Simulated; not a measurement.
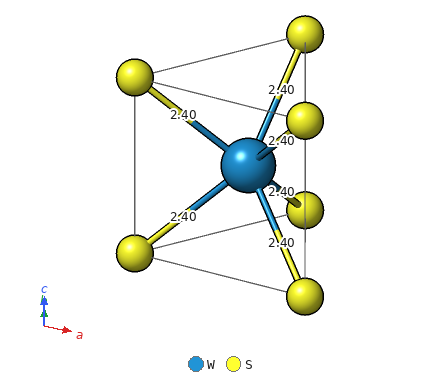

The WS6 unit about W in WS2. Origin: coordinates from a relaxation with DFT PBEsol, scalar-relativistic, plane waves, PAW.

WS2, space group P-6m2 (No. 187), a = 3.146 Å, b = 3.146 Å, c = 16.953 Å, α = 90.00°, β = 90.00°, γ = 120.00°

```csv
site,Wyckoff,x,y,z
W,1c,0.3333,0.6667,0.0000
S,2i,0.6667,0.3333,0.9076
```

Compute the usual distortion measures of this polyhedron.

Answer. It is closest to the trigonal prism.

```
                                 measure     value
                        mean bond length   2.399 Å
     bond-length distortion index (Baur)     0.000
   effective coordination number (Hoppe)      6.00
shape measure against the trigonal prism      0.00
    shape measure against the octahedron     16.73
     centre off the ligands' centroid by    0.00 Å
                       polyhedral volume  13.43 Å³
```

A run of the PBEsol cell relaxation behind this (3 atoms in its input) took 12 s (wall time) on 4 threads of Arm Neoverse V2, with a peak memory of 0.53 GiB. The host was shared, so the time is rough. The program was a development build.
